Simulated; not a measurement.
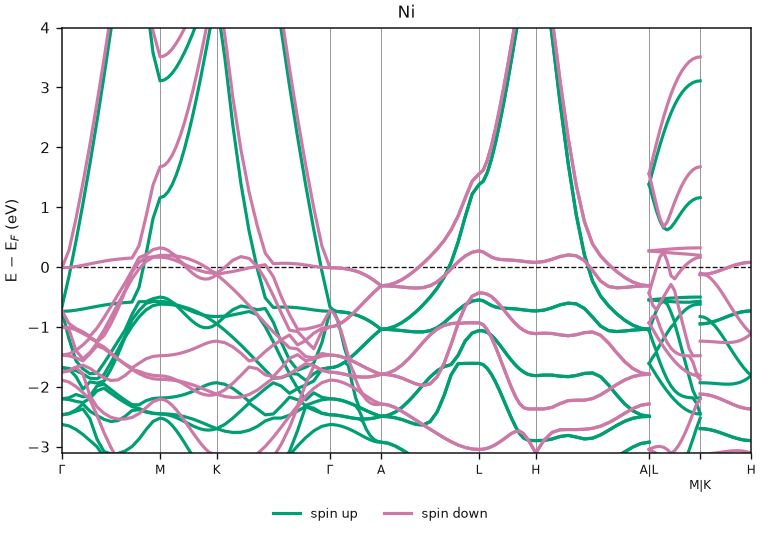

Band structure. Energies are counted from the Fermi level.

What lattice type does the k path imply?

Answer. A hexagonal (primitive) lattice: the path Γ–M–K–Γ–A–L–H–A|L–M|K–H runs through the special points of its Brillouin zone.

System: hcp Ni, space group P6_3/mmc (No. 194), 2 atoms in the cell.

```cif
data_structure
_symmetry_space_group_name_H-M 'P6_3/mmc'
_symmetry_Int_Tables_number 194
_cell_length_a 2.4480
_cell_length_b 2.4480
_cell_length_c 4.0728
_cell_angle_alpha 90.000
_cell_angle_beta 90.000
_cell_angle_gamma 120.000
_cell_volume 21.14
loop_
_atom_site_label
_atom_site_type_symbol
_atom_site_symmetry_multiplicity
_atom_site_Wyckoff_symbol
_atom_site_fract_x
_atom_site_fract_y
_atom_site_fract_z
_atom_site_occupancy
Ni1 Ni 2 c 0.66667 0.33333 0.75000 1
```

Method: PBE, built-in PAW, collinear spin, ferromagnetic start, no spin-orbit coupling, 12×12×7 k mesh, 420 eV cutoff, Fermi-Dirac smearing of 0.05 eV.

Does this material conduct, going by its bands?

Answer. A metal: bands cross the Fermi level along this path.

Which levels at M lie nearest to the Fermi level?

Answer. At M the nearest levels lie 0.50 eV below and 0.17 eV above the Fermi level.

The run ends ferromagnetic, with 1.30 μB a cell. The cell is at 7 GPa in this functional. This isn't the form of Ni at room conditions, which is fcc. Bands are joined in order of energy, so crossings between the computed points show as kinks or gaps.

Time and hardware: the PBE band structure behind this (2 atoms in its input) took 4.5 s of wall time on 2 threads of Arm Neoverse V2, with a peak memory of 0.34 GiB. The command was `dft run input.yaml --threads 2 --pin off --max-ram 5632MiB --backend cpu --events-out ev --progress --plain --runs-dir out`. The host was shared, so the time is rough. The program was a development build.
